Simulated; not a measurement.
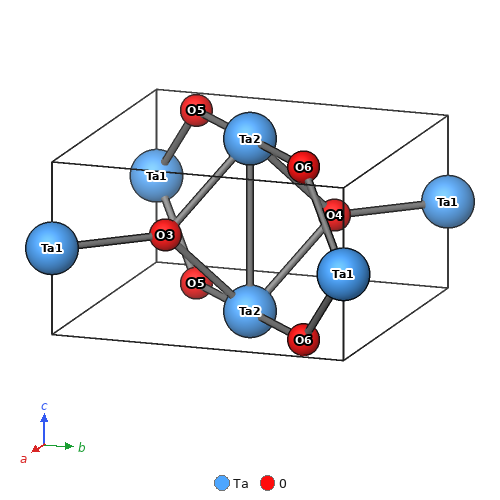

The system is TaO2 (P4_2/mnm, No. 136; 6 atoms in the cell); the picture shows the reference structure. 
- The energy is mapped over volume and the cell's shape.
- Coordinates scanned: (1) volume per atom; (2) c/a of the conventional cell.
- Nothing is relaxed (fractional coordinates fixed).
- The grid has 11 × 11 points.
- Points are written as (first, second).
- All energies are given in meV/atom relative to the lowest grid point.
- Theory: DFT PBEsol, scalar-relativistic, plane waves, PAW. Settings: cutoff 520 eV, k-mesh 10×10×16 in the order of the run's cell vectors, gaussian smearing 0.15 eV, no spin polarisation.

Its coordinates:

```xyz
6
Lattice="4.9499 0.0000 0.0000 0.0000 4.9499 0.0000 0.0000 0.0000 2.8499" Properties=species:S:1:pos:R:3 pbc="T T T"
Ta    0.0000    0.0000    1.4249
Ta    2.4750    2.4750    0.0000
O     3.5317    1.4182    1.4249
O     1.4182    3.5317    1.4249
O     1.0567    1.0567    0.0000
O     3.8932    3.8932    0.0000
```

Range: volume per atom from 10.707 to 12.569 Å³; c/a of the conventional cell from 0.510 to 0.649.

Q: What landscape does the calculation give?

A: The lowest grid point is at (11.638 Å³, 0.576). No other kind of well shows on this grid. The highest grid point, (10.707 Å³, 0.510), lies 214 meV/atom above the lowest. Round the minimum the two coordinates are nearly uncoupled.

| c/a of the conventional cell ↓, volume per atom → | 10.707 | 10.893 | 11.079 | 11.265 | 11.452 | 11.638 | 11.824 | 12.010 | 12.196 | 12.383 | 12.569 |
| --- | --- | --- | --- | --- | --- | --- | --- | --- | --- | --- | --- |
| 0.649 | 178 | 147 | 124 | 107 | 96 | 91 | 91 | 96 | 105 | 119 | 136 |
| 0.634 | 142 | 112 | 89 | 73 | 64 | 59 | 61 | 66 | 77 | 91 | 109 |
| 0.619 | 113 | 84 | 62 | 47 | 38 | 34 | 36 | 43 | 53 | 68 | 87 |
| 0.604 | 92 | 63 | 42 | 27 | 18 | 16 | 18 | 25 | 36 | 51 | 70 |
| 0.590 | 79 | 50 | 29 | 15 | 7 | 4 | 6 | 14 | 25 | 41 | 60 |
| 0.576 | 75 | 46 | 25 | 11 | 3 | 0 | 3 | 10 | 21 | 37 | 56 |
| 0.562 | 80 | 52 | 30 | 16 | 7 | 5 | 7 | 14 | 25 | 41 | 60 |
| 0.549 | 96 | 67 | 45 | 30 | 21 | 18 | 20 | 27 | 38 | 53 | 72 |
| 0.536 | 123 | 93 | 71 | 55 | 46 | 42 | 43 | 49 | 60 | 75 | 93 |
| 0.523 | 162 | 131 | 108 | 92 | 81 | 77 | 77 | 82 | 92 | 106 | 124 |
| 0.510 | 214 | 183 | 158 | 140 | 129 | 123 | 123 | 127 | 136 | 148 | 165 |

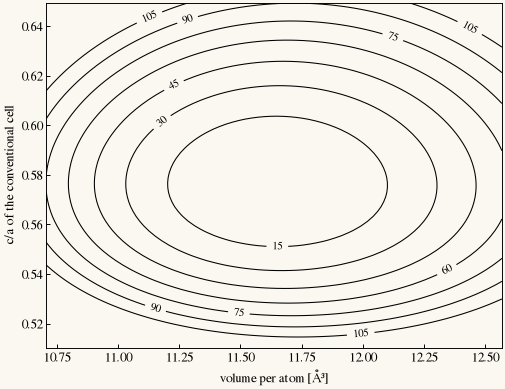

The picture shows contour lines labelled in meV/atom (none above 105). Between grid points the surface is interpolated.

The whole map (121 points run) took 19 min on 4 threads of Arm Neoverse V1 (shared host).

PAW datasets: the set soft_1.
